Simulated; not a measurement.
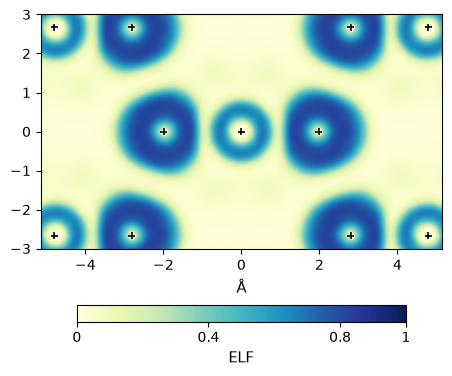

The ELF on a plane through atoms (crosses mark nuclei in the plane).

Level of theory: DFT, r2SCAN, plane waves, PAW.

Candidates:
A. SiC, a = 4.36 Å, b = 4.36 Å, c = 4.36 Å, α = 90.00°, β = 90.00°, γ = 90.00°. Space group F-43m; a cell that goes back to a database of computed crystals (as listed there, or changed since), not necessarily the ambient phase; started from the database structure prototype, which need not be the ambient phase.
B. TiO₂, a = 3.78 Å, b = 3.78 Å, c = 9.58 Å, α = 90.00°, β = 90.00°, γ = 90.00°. Space group I4₁/amd; a cell that goes back to a database of computed crystals (as listed there, or changed since), not necessarily the ambient phase; started from the database structure prototype, which need not be the ambient phase; computed without spin polarisation.

Question: Which system is this?

Answer: Candidate B: TiO₂ on the (11̄0) plane of the conventional cell, which holds Ti and O. Ti–O (1.99 Å): the ELF peaks at about 0.85 in the valence shell of O, 0.6 Å from its nucleus, and is about 0.20 at the midpoint: no shared electron pair shows on this line.

Cost: of two timed runs behind this (r2SCAN single point; inputs of 2 to 6 atoms), the shorter needed 1.1 s of wall time and the longer 15 s, on 4 threads of Arm Neoverse V1 or Arm Neoverse V2. The hosts were shared with other jobs. The program was a development build.
